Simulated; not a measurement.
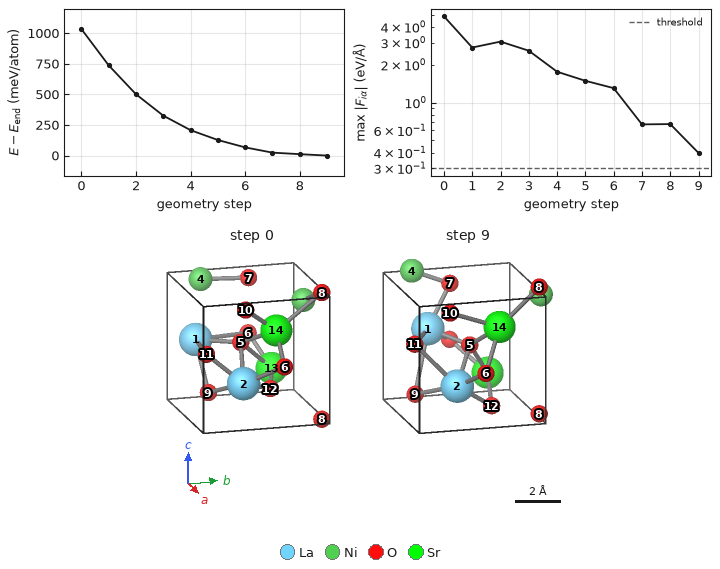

First and last geometry of a relaxation of an amorphous cell of composition SrLaNiO$_{4}$ (coarse preliminary run), with the history of the run. A ball-and-stick model of the cell of the calculation, seen slightly off an axis.

The calculation used an electronic-structure code, DFT PBE, scalar-relativistic, plane waves, PAW. (plane-wave cutoff 420 eV; k-point mesh 1 × 1 × 1; occupations gaussian; smearing width 0.1 eV; no spin polarisation; atoms relaxed in a fixed cell; force threshold 0.3 eV/Å; at most 10 steps)

What do the curves and the structures tell?

Answer. The relaxation stopped without meeting its thresholds, so the last structure isn't shown to be converged. It used up its limit of 10 steps. After 9 geometry steps the energy has fallen by 1034 meV per atom. The largest force component goes from 4.8 to 0.4 eV/Å. The largest move is that of a Ni atom, 1.15 Å along [2 2 1]. Largest moves by element: Ni 1.15 Å, O 0.93 Å, La 0.88 Å, Sr 0.40 Å. The cell stays as it was. Near-neighbour distances that change, for instance: Ni–O 3.391 → 1.855 Å, La–O 3.693 → 2.286 Å, La–Ni 4.192 → 2.863 Å, La–Sr 2.927 → 3.894 Å. New near contacts form, among them: La–O (3.69 → 2.29 Å), Ni–O (3.39 → 1.85 Å). Among the angles between lasting bonds that change: La–O–La 70.7° → 118.2°, Sr–O–Sr 159.8° → 118.5°, La–O–Sr 102.1° → 136.4°. The run took 8.1 s on 8 threads of Intel(R) Xeon(R) Platinum 8488C (Sapphire Rapids), on a shared host, peak memory 0.47 GiB.

Limits of the set-up: the periodic images lie only 6.0 Å apart, so the values are limited by the cell's size; an element that often carries a moment was run without spin polarisation.
